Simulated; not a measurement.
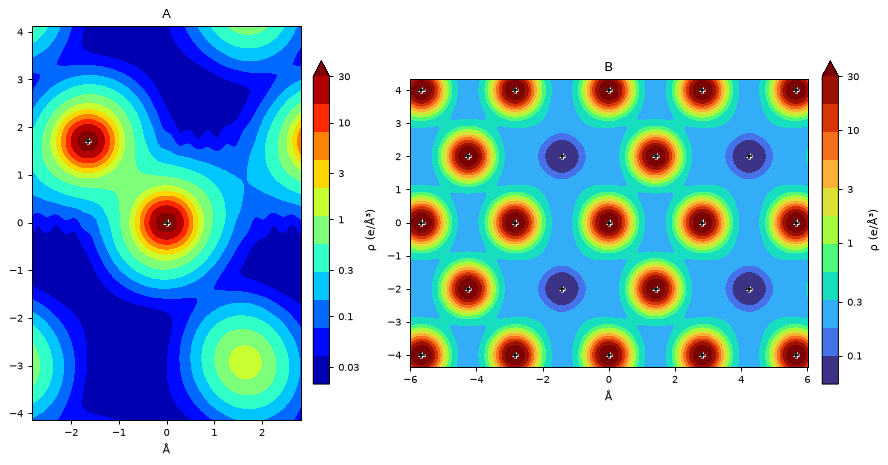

The valence pseudo-density of 2 systems, each on a plane through atoms (crosses mark nuclei in the plane).

Level of theory: Kohn-Sham DFT of a periodic cell, r2SCAN, built-in PAW.

System 1: Se, the (110) plane of the conventional cell. Space group P3₁21.

```yaml
crystal:
  lattice:
    - [4.36620, 0.00000, 0.00000]
    - [-2.18310, 3.78124, 0.00000]
    - [0.00000, 0.00000, 4.95360]
  atoms:
    - { symbol: Se, position: [0.77460, 0.77460, 0.00000] }
    - { symbol: Se, position: [0.00000, 0.22540, 0.66667] }
    - { symbol: Se, position: [0.22540, 0.00000, 0.33333] }
```

System 2: AlCu3, the (101) plane of the conventional cell. Space group Fm-3m; a cell that goes back to a database of computed crystals (as listed there, or changed since), not necessarily the ambient phase; computed pressure about 11 GPa in this cell.

```
Cu Al
1.0
     5.65811    0.00000    0.00000
     0.00000    5.65811    0.00000
     0.00000    0.00000    5.65811
Cu Al
12 4
Direct
  0.75000 0.25000 0.25000
  0.25000 0.75000 0.25000
  0.25000 0.25000 0.75000
  0.75000 0.75000 0.75000
  0.25000 0.25000 0.25000
  0.75000 0.75000 0.25000
  0.75000 0.25000 0.75000
  0.25000 0.75000 0.75000
  0.50000 0.00000 0.00000
  0.00000 0.50000 0.00000
  0.00000 0.00000 0.50000
  0.50000 0.50000 0.50000
  0.00000 0.00000 0.00000
  0.50000 0.50000 0.00000
  0.50000 0.00000 0.50000
  0.00000 0.50000 0.50000
```

Match each panel to its system.

Panel A is system 1, Se: the plane holds Se. Se–Se (2.37 Å): ρ at the midpoint is about 0.66 e/Å³. Panel B is system 2, AlCu3: the plane holds Cu and Al. Cu–Cu (2.45 Å): ρ at the midpoint is about 0.32 e/Å³.

Cost: of two timed runs behind this (r2SCAN single point; inputs of 3 to 4 atoms), the shorter took 2.8 s of wall time and the longer 18 s, on 1 to 2 threads of Intel Xeon Platinum 8488C (Sapphire Rapids) or Intel Xeon at 2.3 GHz. Launch command of the longer: `dft run input.yaml --threads 1 --pin off --max-ram 3584MiB --backend cpu --events-out ev --progress --plain --runs-dir out`. The hosts were shared, and the program was a development build.
